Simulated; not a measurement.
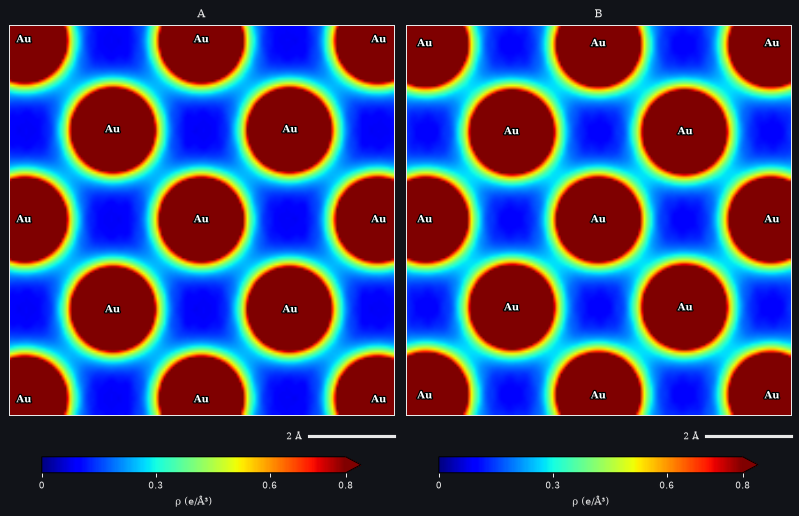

Au. The valence electron density of two cells that differ in size, on the (11̄0) plane of each (indices in the axes of the calculation cell), at one length scale and on one colour scale: A has 18.7 Å³ an atom and B 17.5.

These are results of DFT PBEsol, scalar-relativistic, plane waves, PAW, not measurements.

The density is the valence pseudo-density of a PAW calculation; it isn't the true density close to the nuclei.

What does the compression do to the bonding and the properties?

From the larger cell to the smaller, the shortest Au–Au contact goes from 2.97 to 2.91 Å, and the density at its midpoint from 0.24 to 0.28 e/Å³; the pressure goes from −13 to −4.7 GPa.

Cost: of two timed runs behind this (PBEsol fixed-volume relaxation), the shorter took 53 s of wall time and the longer 55 s, on one thread of Intel Xeon Platinum 8375C (Ice Lake). Shared hosts; development build.
